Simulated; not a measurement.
System: HfO₂, space group P2_1/c (No. 14).

Starting cell:
```
Hf O
1.0
     5.16125    0.00000   -0.01582
     0.00000    5.21172    0.00000
    -0.88204    0.00000    5.27923
Hf O
4 8
Direct
  0.27574 0.04289 0.20837
  0.72426 0.54289 0.29163
  0.72426 0.95711 0.79163
  0.27574 0.45711 0.70837
  0.44917 0.75720 0.47662
  0.55083 0.25720 0.02338
  0.55083 0.24280 0.52338
  0.44917 0.74280 0.97662
  0.06711 0.32857 0.34850
  0.93289 0.82857 0.15150
  0.93289 0.67143 0.65150
  0.06711 0.17143 0.84850
```

Calculation: infrared-active and silent optical phonons at the zone centre of an insulator with atoms at rest in the given cell, intensity summed over the level, zero macroscopic field, imaginary frequencies are negative; PAW. Level: PBE, no spin polarisation.

| setting | value |
| --- | --- |
| wave cutoff | 420 eV |
| k mesh | 6×6×6 |
| occupations | fixed |
| pressure | 0 GPa |

What does the calculation give for the infrared spectrum of the zone-centre phonons?

The strongest infrared line is at 296.9 cm⁻¹, followed by 359.4 (52 % of it), 388.6 (48 % of it) and 317.4 (45 % of it).

```csv
frequency (cm⁻¹),infrared ((D/Å)²/amu)
107.4,0
121.2,0
122.3,0.07
122.6,0
140.8,0
157.2,0
172.5,2
211.2,18.1
231.9,0
234.4,1.11
242.6,0
246.1,18.5
296.9,68.6
297.9,0
313.5,28.8
317.4,31.2
322.2,0
357.7,0
359.4,36
374.3,0
388.6,32.9
472.5,0
482.9,12.2
483.9,21.8
492.0,0
521.9,0
542.3,0
569.8,11.7
598.5,0
624.4,0.013
633.1,0
699.6,13.7
739.8,0
```

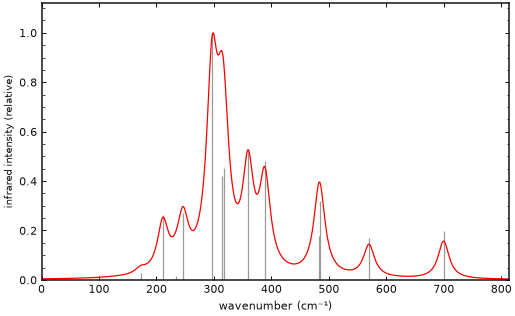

Lines are broadened by Lorentzians of 23 cm⁻¹ full width; the spectrum is scaled to its strongest line. These are zero-field (TO) frequencies; inactive modes don't show.

Timing: the PBE phonon run behind this needed 18 min (wall time) on 4 threads of Intel Xeon Platinum 8259CL (Skylake/Cascade Lake), with a peak memory of 5.3 GiB. Command: `dft run input.yaml --threads 4 --pin off --max-ram 12288MiB --backend cpu --events-out ev --progress --plain --runs-dir out`. The host was shared, and the program was a development build.
